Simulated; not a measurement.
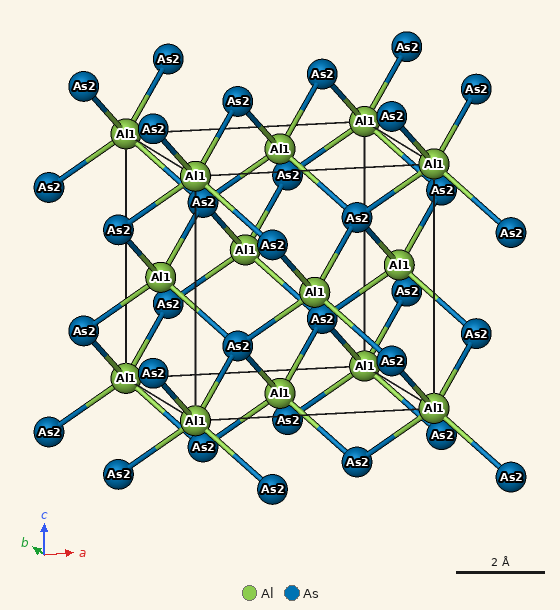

The starting point is a symmetric starting cell of AlAs. A ball-and-stick model of the conventional cell (4 times the calculation's cell), seen slightly off an axis. Lengths and directions refer to the drawn axes.

All numbers below come from DFT LDA, scalar-relativistic, plane waves, PAW. Set-up: plane-wave cutoff 420 eV; k-point mesh 8 × 8 × 8; occupations gaussian; smearing width 0.02 eV; no spin polarisation.

Now this is done to it. All lengths are scaled by −1.0 % (volume −2.9 %), the atoms keeping their fractional coordinates. No relaxation follows. The starting cell wasn't computed here and needn't be at equilibrium, so pressure and forces aren't due to the change alone.

### What does the calculation give for the changed structure?

Among the bonded contacts that change: Al–As 2.451 → 2.427 Å. The space group stays F-43m (No. 216). The pressure is 1.0 GPa (not all of it need come from the change, since the unchanged cell can be under pressure at this level too). All forces vanish by symmetry.

Cost: the LDA single point behind this (2 atoms in its input) took 4.6 s (wall time) on one thread (processor not recorded). Command: `dft run input.yaml --threads 1 --pin off --max-ram 1331MiB --backend cpu --events-out ev --progress --plain --runs-dir out`. The program was a development build.
